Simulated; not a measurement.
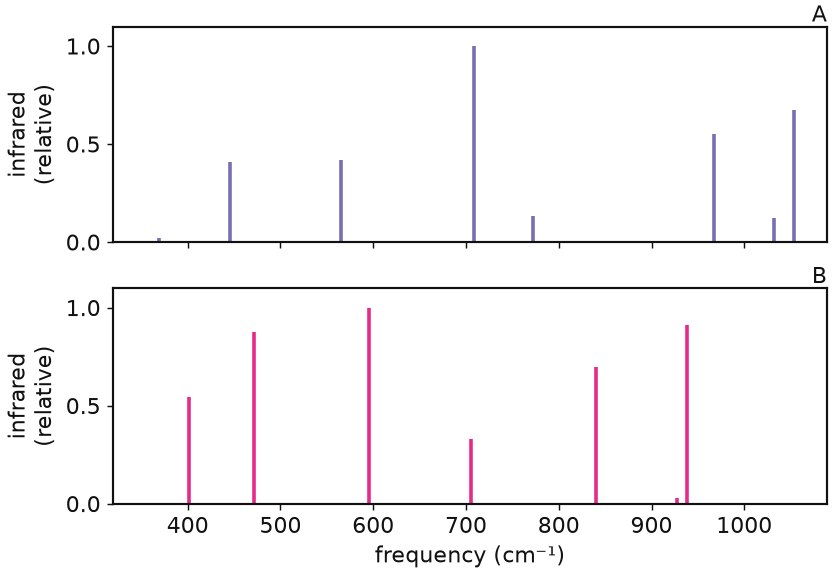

The figure compares two calculations of the infrared spectrum of the zone-centre phonons. The first is for Be₃N₂, space group R3m (No. 160).

Cell as given: a = 5.121 Å, b = 5.121 Å, c = 5.121 Å, α = 32.14°, β = 32.14°, γ = 32.14°; 5 atoms.

Computed with an electronic-structure code: infrared-active and silent optical phonons at the zone centre of an insulator with atoms at rest in the given cell, intensity summed over the level, zero macroscopic field, imaginary frequencies are negative; PAW. Level: PBEsol, no spin polarisation.

- wave cutoff: 420 eV
- k mesh: 9×9×9
- occupations: fixed
- pressure: 0 GPa

In the second, the cell is compressed by 9.3 % in volume, to 6.13 Å³/atom, with shape and atoms relaxed (pressure 25 GPa against 0).

Q: Which of A and B is the second calculation, and what did the change do?

A: A. The strongest infrared line rises from 595.5 to 708.2 cm⁻¹ (+19 %) and the highest clear line rises from 938.2 to 1054.1 cm⁻¹ (+12 %). The shift of the strongest infrared line amounts to a Grüneisen parameter of 1.78.

For both, limits of the calculation: odd k mesh can miss points on the zone edge.

Of two timed runs behind this (PBEsol phonon), the shorter took 2.5 min of wall time and the longer 3.2 min, on one thread (processor not recorded). The program was a development build.
